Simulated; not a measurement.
**Run report: Ti16O33, geometry relaxation (part 4 of 4)**

The same run, continued: Ti16O33 (defect cell, 49 atoms in the cell); DFT PBE, scalar-relativistic, plane waves, PAW, spin-polarised; cutoff 420 eV, 2×2×2 k-mesh, Gaussian smearing of 0.05 eV, collinear spins. The structure derives from an entry of the Crystallography Open Database.

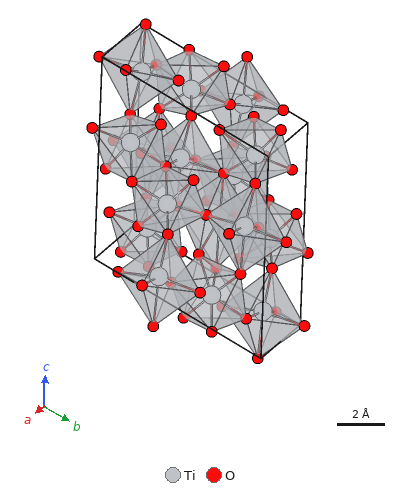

Figure 1. The geometry at step 10 of the log (polyhedral view of the cell of the calculation, seen slightly off an axis; polyhedra are completed across the faces of the cell).

Trajectory as extended XYZ, continued
```
49
Lattice="-4.5150 5.4970 4.9390 4.5150 -5.4970 4.9390 4.5150 5.4970 -4.9390" Properties=species:S:1:pos:R:3:forces:R:3 step=8 energy=-58780.84760 accepted=F
Ti   -0.0328    0.9481    1.2836    0.0467   0.0747  -0.0835
Ti    0.0132    0.8472    6.2247    0.1406   0.1047  -0.0199
Ti   -0.0363    6.4922    1.2111    0.1136   0.0032   0.1108
Ti    4.4933    1.0028    1.2281   -0.0282  -0.0433   0.0558
Ti    2.2049    1.7842   -1.2471    0.0162   0.0027  -0.0310
Ti    2.3250    1.9690    3.5984   -0.1483  -0.0299   0.2873
Ti    2.2614    7.2830   -1.1961    0.0722  -0.0837  -0.0147
Ti    6.7386    1.8150   -1.2291   -0.0086   0.0642  -0.1142
Ti   -0.0069    4.6260    3.6539   -0.1004   0.0433   0.0321
Ti    4.4572   -0.9188    3.6939   -0.0057  -0.0490  -0.1210
Ti    4.5302    4.4030   -1.3301   -0.0631  -0.1396  -0.0429
Ti    4.5049    4.5775    3.7643   -0.0228  -0.0314  -0.0057
Ti   -2.2239    3.6864    6.1189    0.0173   0.1481   0.1632
Ti    2.2828   -1.8241    6.2059   -0.0483  -0.0500   0.1375
Ti    2.2354    3.7539    1.1379   -0.1004   0.0029   0.0467
Ti    2.1990    3.7288    6.1789   -0.0872   0.0043  -0.0375
O     1.2193    2.1304    2.0066    0.0009   0.0077  -0.0270
O     1.1832    2.1107    7.0096   -0.0588  -0.0401  -0.0444
O     1.1249    7.6233    2.1230    0.0142  -0.0227   0.0165
O     5.7362    2.0955    2.0886    0.0169   0.0261   0.0389
O     1.0016    0.6438   -0.3954   -0.0093   0.0158  -0.0035
O     1.2977    0.2553    4.5191    0.0250  -0.1219   0.1362
O     0.9936    6.1572   -0.4000    0.0111   0.0313  -0.0432
O     5.5081    0.7103   -0.4051    0.0203   0.0046  -0.0280
O    -1.0871    6.1468    2.8365    0.0359   0.0127  -0.0232
O     3.4745    0.6764    2.8437    0.0679  -0.0300  -0.0489
O     3.4712    6.1037   -2.0557    0.0346  -0.0139   0.0116
O     3.4603    6.1738    2.8632    0.0548  -0.0582  -0.1132
O    -1.3964    2.0945    5.4331    0.0438  -0.0545   0.0575
O     3.2772   -3.4000    5.3448    0.0496  -0.0324   0.0524
O     3.2663    2.1287    0.3578    0.0328   0.0385   0.0651
O     3.2372    2.1054    5.3009    0.0515   0.0790   0.0208
O    -1.2156    3.3796    2.8959   -0.0640  -0.0507  -0.0869
O     3.2534   -2.0725    2.8752    0.0100   0.0399   0.0160
O     3.2422    3.3493   -2.1049    0.0021   0.0094  -0.0255
O     3.2967    3.4342    2.8087    0.0227  -0.0062   0.0013
O    -1.0643    4.8822    5.3146    0.0528  -0.0462   0.0349
O     3.4968   -0.6873    5.3620    0.0016   0.0426  -0.0308
O     3.4854    4.8694    0.3296    0.0391   0.0354   0.0539
O     3.4670    4.8645    5.3505   -0.0160   0.0003   0.0029
O     0.9979   -0.6688    2.0379   -0.0282   0.0491   0.0662
O     1.0221   -0.6571    7.0449   -0.0424   0.0363   0.0233
O     1.0308    4.8858    2.0300    0.0257   0.0075   0.0026
O     5.5235   -0.6210    2.0611   -0.0079  -0.0471   0.0200
O     1.1991    3.4172   -0.4362   -0.0145  -0.0049  -0.0203
O     1.2980    3.6645    4.4894    0.0944  -0.0248   0.0448
O     1.1871    8.8955   -0.4073   -0.0817  -0.0072  -0.1014
O     5.7174    3.3497   -0.3496   -0.0474   0.0549  -0.0856
O     0.6735    1.5394    4.5114   -0.1312   0.0489  -0.3456
49
Lattice="-4.5150 5.4970 4.9390 4.5150 -5.4970 4.9390 4.5150 5.4970 -4.9390" Properties=species:S:1:pos:R:3:forces:R:3 step=9 energy=-58780.88173
Ti   -0.0275    0.9555    1.2781    0.0745   0.0145   0.0355
Ti    0.0341    0.8685    6.1995   -0.0177  -0.0593  -0.1333
Ti   -0.0219    6.4887    1.2180    0.0233  -0.0556  -0.0820
Ti    4.5015    1.0046    1.2352   -0.0475   0.0907  -0.0059
Ti    2.2081    1.7881   -1.2495    0.0165   0.0324   0.1022
Ti    2.3326    1.9701    3.6205   -0.0071  -0.0266   0.0001
Ti    2.2846    7.2725   -1.1875   -0.0464  -0.0215   0.0679
Ti    6.7567    1.8077   -1.2456   -0.0346  -0.0245   0.0556
Ti   -0.0212    4.6303    3.6679    0.0211  -0.0025   0.0061
Ti    4.4546   -0.9193    3.6913   -0.0115   0.0552   0.0893
Ti    4.5102    4.3804   -1.3112    0.0425   0.0653   0.0636
Ti    4.5094    4.5825    3.7489    0.0129  -0.1190   0.0105
Ti   -2.2373    3.7057    6.1348   -0.0864  -0.0016  -0.0364
Ti    2.2778   -1.8349    6.2136   -0.0146   0.0700   0.0001
Ti    2.2173    3.7521    1.1492    0.0612  -0.0229  -0.0342
Ti    2.1995    3.7451    6.1683    0.0316   0.0378  -0.0437
O     1.2254    2.1388    1.9967   -0.0047  -0.0189  -0.0142
O     1.1803    2.1042    6.9893    0.0834   0.0930   0.0302
O     1.1293    7.6264    2.1251    0.0124   0.0117  -0.0089
O     5.7385    2.0968    2.1012   -0.0112  -0.0110  -0.0630
O     1.0061    0.6476   -0.3959    0.0163   0.0162  -0.0070
O     1.2829    0.2446    4.5604   -0.0189  -0.0439  -0.0167
O     0.9957    6.1586   -0.4018   -0.0124   0.0299   0.0435
O     5.5149    0.7101   -0.4052    0.0145   0.0116  -0.0159
O    -1.0846    6.1467    2.8397    0.0129  -0.0043   0.0059
O     3.4736    0.6756    2.8465   -0.0034   0.0326  -0.0297
O     3.4545    6.0913   -2.0712   -0.0034  -0.0087   0.0003
O     3.4702    6.1687    2.8445   -0.0627   0.0249   0.0622
O    -1.3874    2.0986    5.4433   -0.0638   0.0714  -0.0044
O     3.2852   -3.4022    5.3436   -0.0686   0.0375  -0.0444
O     3.2723    2.1341    0.3582    0.0053  -0.0657  -0.0371
O     3.2450    2.1131    5.3058   -0.0178   0.0253  -0.0017
O    -1.2144    3.3708    2.8937    0.0377   0.0539  -0.0010
O     3.2511   -2.0695    2.8763   -0.0440  -0.0714  -0.0002
O     3.2375    3.3396   -2.1142   -0.0359  -0.0066  -0.0377
O     3.2916    3.4324    2.8116    0.0260   0.0198   0.0102
O    -1.0580    4.8795    5.3255    0.0078   0.0023  -0.0374
O     3.4916   -0.6835    5.3605   -0.0346  -0.0361   0.0427
O     3.4745    4.8679    0.3332    0.0073  -0.0369  -0.0253
O     3.4690    4.8694    5.3454   -0.0385  -0.0197   0.0161
O     0.9974   -0.6566    2.0667    0.0374  -0.0492  -0.0566
O     1.0239   -0.6555    7.0450    0.0515  -0.0653   0.0023
O     1.0268    4.8925    2.0364   -0.0339   0.0203   0.0461
O     5.5128   -0.6256    2.0631    0.0727  -0.0166  -0.0504
O     1.1940    3.4173   -0.4442    0.0448  -0.0433   0.0129
O     1.2977    3.6570    4.4899    0.0012  -0.0360   0.0072
O     1.1862    8.9012   -0.4080    0.0153   0.0228   0.0339
O     5.7127    3.3456   -0.3538    0.0650  -0.0501   0.0327
O     0.6502    1.5219    4.4419   -0.0754   0.0780   0.0101
49
Lattice="-4.5150 5.4970 4.9390 4.5150 -5.4970 4.9390 4.5150 5.4970 -4.9390" Properties=species:S:1:pos:R:3:forces:R:3 step=10 energy=-58780.88488
Ti   -0.0216    0.9562    1.2761   -0.0201   0.0006  -0.0256
Ti    0.0338    0.8656    6.1939   -0.0383   0.0256   0.1192
Ti   -0.0179    6.4884    1.2164    0.0024  -0.0108   0.0276
Ti    4.4978    1.0095    1.2386    0.0180  -0.0110  -0.0104
Ti    2.2065    1.7903   -1.2478    0.0037  -0.0138  -0.0035
Ti    2.3238    1.9653    3.6290    0.0683   0.0387  -0.0185
Ti    2.2867    7.2686   -1.1861   -0.0194  -0.0040  -0.0229
Ti    6.7590    1.8050   -1.2387    0.0037  -0.0101  -0.0024
Ti   -0.0205    4.6365    3.6694   -0.0114   0.0116   0.0056
Ti    4.4496   -0.9188    3.6952    0.0140  -0.0173  -0.0115
Ti    4.5150    4.3760   -1.3101   -0.0399  -0.0060  -0.0517
Ti    4.5042    4.5712    3.7492    0.0001   0.0121   0.0197
Ti   -2.2426    3.7044    6.1326    0.0087   0.0285  -0.0022
Ti    2.2775   -1.8292    6.2198    0.0271  -0.0395   0.0164
Ti    2.2210    3.7489    1.1498   -0.0185   0.0114   0.0144
Ti    2.1989    3.7496    6.1671    0.0064   0.0125   0.0159
O     1.2291    2.1345    1.9959    0.0114   0.0081   0.0169
O     1.1831    2.1071    6.9901   -0.0244  -0.0187  -0.0444
O     1.1264    7.6268    2.1269    0.0059   0.0116  -0.0015
O     5.7426    2.0957    2.0978   -0.0067   0.0095  -0.0073
O     1.0063    0.6467   -0.3989    0.0023  -0.0010   0.0013
O     1.2767    0.2504    4.5489   -0.0745   0.2190  -0.0116
O     0.9945    6.1590   -0.3999    0.0066   0.0030  -0.0024
O     5.5153    0.7124   -0.4028   -0.0130  -0.0018   0.0081
O    -1.0816    6.1493    2.8404   -0.0102   0.0036  -0.0019
O     3.4732    0.6768    2.8466   -0.0241   0.0118   0.0173
O     3.4573    6.0906   -2.0735   -0.0049  -0.0035   0.0222
O     3.4670    6.1666    2.8447    0.0173  -0.0065  -0.0202
O    -1.3991    2.0970    5.4473    0.0356  -0.0187  -0.0074
O     3.2857   -3.4011    5.3413    0.0023   0.0041   0.0149
O     3.2736    2.1299    0.3537    0.0027   0.0123   0.0083
O     3.2451    2.1156    5.3044   -0.0281  -0.0078  -0.0226
O    -1.2094    3.3738    2.8964   -0.0120  -0.0044  -0.0073
O     3.2499   -2.0724    2.8773    0.0072   0.0056   0.0050
O     3.2362    3.3431   -2.1169    0.0298   0.0181   0.0235
O     3.2963    3.4260    2.8097   -0.0163  -0.0175   0.0032
O    -1.0576    4.8787    5.3237   -0.0118  -0.0165   0.0091
O     3.4885   -0.6821    5.3623   -0.0034   0.0020  -0.0108
O     3.4794    4.8616    0.3316    0.0157   0.0146  -0.0094
O     3.4683    4.8701    5.3443    0.0195   0.0044  -0.0222
O     0.9977   -0.6623    2.0591   -0.0121   0.0070   0.0200
O     1.0275   -0.6582    7.0453   -0.0235   0.0312  -0.0215
O     1.0267    4.8919    2.0371    0.0288  -0.0115  -0.0258
O     5.5155   -0.6239    2.0633   -0.0026  -0.0012   0.0059
O     1.1978    3.4164   -0.4405   -0.0115   0.0043  -0.0099
O     1.3040    3.6623    4.4856    0.0040  -0.0773  -0.0031
O     1.1856    8.8995   -0.4090    0.0120  -0.0032   0.0108
O     5.7197    3.3470   -0.3503   -0.0106   0.0079  -0.0025
O     0.6324    1.5385    4.4449    0.0837  -0.2173  -0.0046
49
Lattice="-4.5150 5.4970 4.9390 4.5150 -5.4970 4.9390 4.5150 5.4970 -4.9390" Properties=species:S:1:pos:R:3:forces:R:3 step=11 energy=-58780.88739
Ti   -0.0222    0.9593    1.2752    0.0060  -0.0034   0.0048
Ti    0.0286    0.8728    6.2031    0.0190  -0.0190  -0.0396
Ti   -0.0188    6.4860    1.2194   -0.0011  -0.0044  -0.0103
Ti    4.4972    1.0092    1.2392    0.0001  -0.0007   0.0043
Ti    2.2084    1.7894   -1.2478   -0.0003   0.0051   0.0032
Ti    2.3253    1.9655    3.6299   -0.0145  -0.0026   0.0078
Ti    2.2823    7.2681   -1.1876    0.0141   0.0085   0.0164
Ti    6.7533    1.8052   -1.2374    0.0032   0.0025   0.0021
Ti   -0.0200    4.6307    3.6717    0.0046   0.0039   0.0050
Ti    4.4528   -0.9211    3.6931   -0.0096   0.0058   0.0029
Ti    4.5130    4.3803   -1.3103    0.0132   0.0073   0.0153
Ti    4.5077    4.5710    3.7477    0.0027  -0.0065  -0.0057
Ti   -2.2426    3.7069    6.1346    0.0063  -0.0146  -0.0004
Ti    2.2777   -1.8285    6.2178   -0.0086  -0.0041   0.0082
Ti    2.2223    3.7511    1.1503    0.0089  -0.0031  -0.0026
Ti    2.2040    3.7517    6.1671   -0.0111  -0.0021  -0.0021
O     1.2291    2.1363    1.9963   -0.0079  -0.0044  -0.0068
O     1.1840    2.1093    6.9879    0.0070   0.0035   0.0031
O     1.1283    7.6264    2.1253    0.0014  -0.0008  -0.0007
O     5.7381    2.0993    2.0978    0.0078  -0.0036  -0.0008
O     1.0074    0.6482   -0.3986   -0.0018  -0.0054  -0.0014
O     1.2800    0.2518    4.5491    0.0154  -0.0180   0.0006
O     0.9949    6.1589   -0.3986   -0.0047  -0.0007   0.0013
O     5.5140    0.7080   -0.4027    0.0020   0.0037  -0.0032
O    -1.0823    6.1472    2.8404    0.0021  -0.0036   0.0022
O     3.4733    0.6766    2.8463    0.0055  -0.0034  -0.0070
O     3.4530    6.0910   -2.0758    0.0075  -0.0024   0.0017
O     3.4658    6.1683    2.8454   -0.0098   0.0063   0.0168
O    -1.3941    2.1009    5.4432   -0.0227  -0.0029   0.0022
O     3.2832   -3.4011    5.3432   -0.0040   0.0073  -0.0043
O     3.2747    2.1309    0.3540   -0.0057  -0.0027  -0.0027
O     3.2446    2.1135    5.3050    0.0048  -0.0005   0.0041
O    -1.2114    3.3744    2.8950   -0.0040  -0.0001  -0.0102
O     3.2507   -2.0726    2.8777   -0.0010  -0.0022  -0.0027
O     3.2406    3.3422   -2.1166   -0.0164  -0.0035  -0.0099
O     3.2950    3.4272    2.8109    0.0052   0.0010  -0.0025
O    -1.0574    4.8770    5.3245    0.0028   0.0110  -0.0067
O     3.4893   -0.6844    5.3611    0.0067   0.0087  -0.0009
O     3.4796    4.8648    0.3306   -0.0031  -0.0037   0.0014
O     3.4690    4.8710    5.3393   -0.0018   0.0020   0.0135
O     0.9965   -0.6596    2.0601    0.0000   0.0029  -0.0058
O     1.0248   -0.6549    7.0436    0.0040  -0.0064   0.0078
O     1.0297    4.8911    2.0373   -0.0172   0.0072   0.0097
O     5.5187   -0.6231    2.0638   -0.0053  -0.0020  -0.0050
O     1.1982    3.4161   -0.4423    0.0098  -0.0048   0.0064
O     1.3007    3.6524    4.4886    0.0055  -0.0005  -0.0008
O     1.1866    8.8997   -0.4070   -0.0066   0.0078  -0.0045
O     5.7177    3.3451   -0.3525   -0.0038   0.0084  -0.0008
O     0.6338    1.5253    4.4424   -0.0060   0.0300  -0.0031
49
Lattice="-4.5150 5.4970 4.9390 4.5150 -5.4970 4.9390 4.5150 5.4970 -4.9390" Properties=species:S:1:pos:R:3:forces:R:3 step=12 energy=-58780.88739
Ti   -0.0222    0.9593    1.2752    0.0061  -0.0034   0.0048
Ti    0.0286    0.8728    6.2031    0.0194  -0.0193  -0.0399
Ti   -0.0188    6.4860    1.2194   -0.0011  -0.0045  -0.0103
Ti    4.4972    1.0092    1.2392    0.0001  -0.0008   0.0043
Ti    2.2084    1.7894   -1.2478   -0.0003   0.0052   0.0031
Ti    2.3253    1.9655    3.6299   -0.0143  -0.0029   0.0077
Ti    2.2823    7.2681   -1.1876    0.0140   0.0085   0.0164
Ti    6.7533    1.8052   -1.2374    0.0033   0.0025   0.0023
Ti   -0.0200    4.6307    3.6717    0.0048   0.0039   0.0048
Ti    4.4528   -0.9211    3.6931   -0.0097   0.0059   0.0029
Ti    4.5130    4.3803   -1.3103    0.0132   0.0077   0.0156
Ti    4.5077    4.5710    3.7477    0.0028  -0.0064  -0.0058
Ti   -2.2426    3.7069    6.1346    0.0062  -0.0146  -0.0002
Ti    2.2777   -1.8285    6.2178   -0.0089  -0.0039   0.0081
Ti    2.2223    3.7511    1.1503    0.0090  -0.0032  -0.0028
Ti    2.2040    3.7517    6.1671   -0.0108  -0.0019  -0.0019
O     1.2291    2.1363    1.9963   -0.0079  -0.0045  -0.0068
O     1.1840    2.1093    6.9879    0.0070   0.0034   0.0030
O     1.1283    7.6264    2.1253    0.0013  -0.0009  -0.0007
O     5.7381    2.0993    2.0978    0.0078  -0.0037  -0.0008
O     1.0074    0.6482   -0.3986   -0.0020  -0.0055  -0.0013
O     1.2800    0.2518    4.5491    0.0158  -0.0188   0.0008
O     0.9949    6.1589   -0.3986   -0.0048  -0.0006   0.0014
O     5.5140    0.7080   -0.4027    0.0022   0.0037  -0.0033
O    -1.0823    6.1472    2.8404    0.0021  -0.0035   0.0022
O     3.4733    0.6766    2.8463    0.0056  -0.0035  -0.0070
O     3.4530    6.0910   -2.0758    0.0077  -0.0023   0.0017
O     3.4658    6.1683    2.8454   -0.0098   0.0063   0.0168
O    -1.3941    2.1009    5.4432   -0.0229  -0.0029   0.0022
O     3.2832   -3.4011    5.3432   -0.0040   0.0071  -0.0045
O     3.2747    2.1309    0.3540   -0.0057  -0.0027  -0.0027
O     3.2446    2.1135    5.3050    0.0049  -0.0006   0.0041
O    -1.2114    3.3744    2.8950   -0.0040   0.0000  -0.0101
O     3.2507   -2.0726    2.8777   -0.0010  -0.0021  -0.0026
O     3.2406    3.3422   -2.1166   -0.0165  -0.0036  -0.0100
O     3.2950    3.4272    2.8109    0.0052   0.0010  -0.0024
O    -1.0574    4.8770    5.3245    0.0027   0.0110  -0.0067
O     3.4893   -0.6844    5.3611    0.0068   0.0088  -0.0010
O     3.4796    4.8648    0.3306   -0.0030  -0.0037   0.0014
O     3.4690    4.8710    5.3393   -0.0019   0.0019   0.0135
O     0.9965   -0.6596    2.0601    0.0000   0.0029  -0.0059
O     1.0248   -0.6549    7.0436    0.0040  -0.0064   0.0078
O     1.0297    4.8911    2.0373   -0.0173   0.0072   0.0098
O     5.5187   -0.6231    2.0638   -0.0053  -0.0021  -0.0051
O     1.1982    3.4161   -0.4423    0.0099  -0.0048   0.0064
O     1.3007    3.6524    4.4886    0.0054  -0.0002  -0.0009
O     1.1866    8.8997   -0.4070   -0.0067   0.0079  -0.0045
O     5.7177    3.3451   -0.3525   -0.0037   0.0084  -0.0008
O     0.6338    1.5253    4.4424   -0.0058   0.0299  -0.0029
```

Summary

- outcome: converged
- electrons treated: 390
- free energy: −58780.8874 eV
- Fermi energy: 10.742 eV
- net moment of the cell: 0.00 μB
- integrated absolute moment: 0.00 μB
- final volume: 490.32 Å³
- largest force (length of the vector) at the end: 0.048 eV/Å
- wall time: 11 min (CPU time 43 min)
- peak memory: 3.3 GiB

Notes

The program warns: starting moments were lost or changed.

Hardware: 4 threads of Arm Neoverse V2. The host was shared, and the program was a development build.
